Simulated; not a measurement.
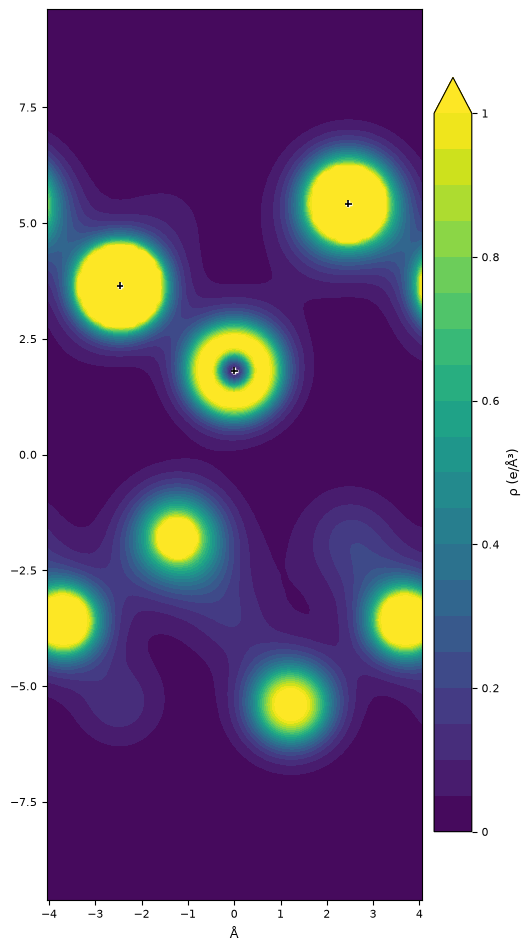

The valence pseudo-density on a plane through atoms (crosses mark nuclei in the plane).

All numbers below come from an electronic-structure code, DFT PBE+D3(BJ), scalar-relativistic, plane waves, PAW.

Candidates:
A. BiTeBr (slab), a = 4.27 Å, b = 4.27 Å, c = 24.72 Å, α = 90.00°, β = 90.00°, γ = 120.00°. 
B. TlBr, a = 5.63 Å, b = 5.63 Å, c = 5.63 Å, α = 60.00°, β = 60.00°, γ = 60.00°. Space group Pm-3m.

Q: Which system is this?

A: Candidate A: BiTeBr on the (110) plane of the calculation cell, a cut from vacuum to vacuum, which holds Br, Bi and Te. Bi–Br (3.08 Å): ρ at the midpoint is about 0.21 e/Å³.

Of two timed runs behind this (PBE+D3(BJ) single point), the shorter took 2.8 s of wall time and the longer 37 s, on one thread of Arm Neoverse V2. Shared hosts; development build.
